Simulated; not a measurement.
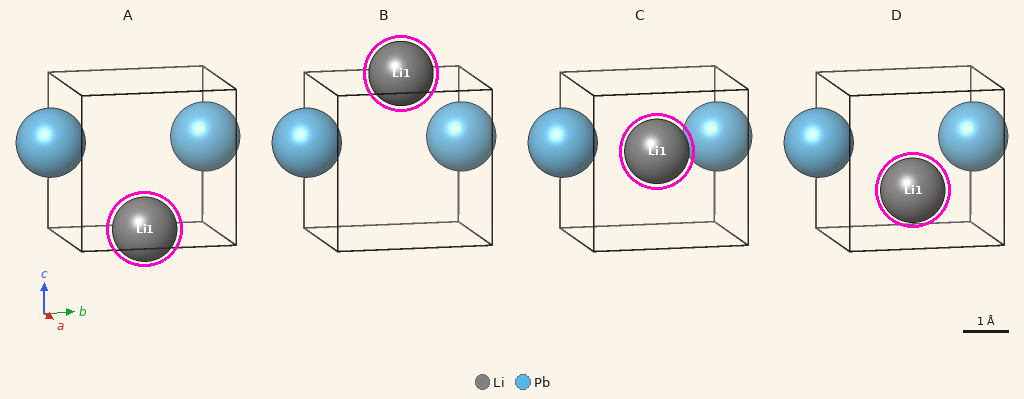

4 geometries from a converged minimum-energy path of a 2-atom cell of LiPb (set up in R-3m), shuffled. A spheres-only model of the simulation cell (origin moved), seen slightly off an axis. The moving atom is ringed, with any periodic copies.

The calculation used an electronic-structure code, DFT, PBE, PAW with the program's default frozen-core files, scalar-relativistic. Settings: plane-wave cutoff 420 eV; k-point mesh 6 × 6 × 6; Fermi-Dirac smearing 0.05 eV; 3 movable images; climbing image.

Q: One of them is the converged climbing image. Which?

A: C. In order along the path, whose images run from 0 to 4: A (image 0, 0.00 eV), D (image 1, +0.50 eV), C (image 2, +1.10 eV), B (image 4, 0.00 eV). The Li atom travels furthest, 3.54 Å from end to end, along +c, on a straight line. At the highest image its nearest neighbour (Pb) is 2.49 Å away, against 3.06 Å at the start.

The run behind this (2 atoms in its input) took 57 s of wall time on 4 threads of Arm Neoverse V1, with a peak memory of 0.68 GiB. The host was shared, and the program was a development build.
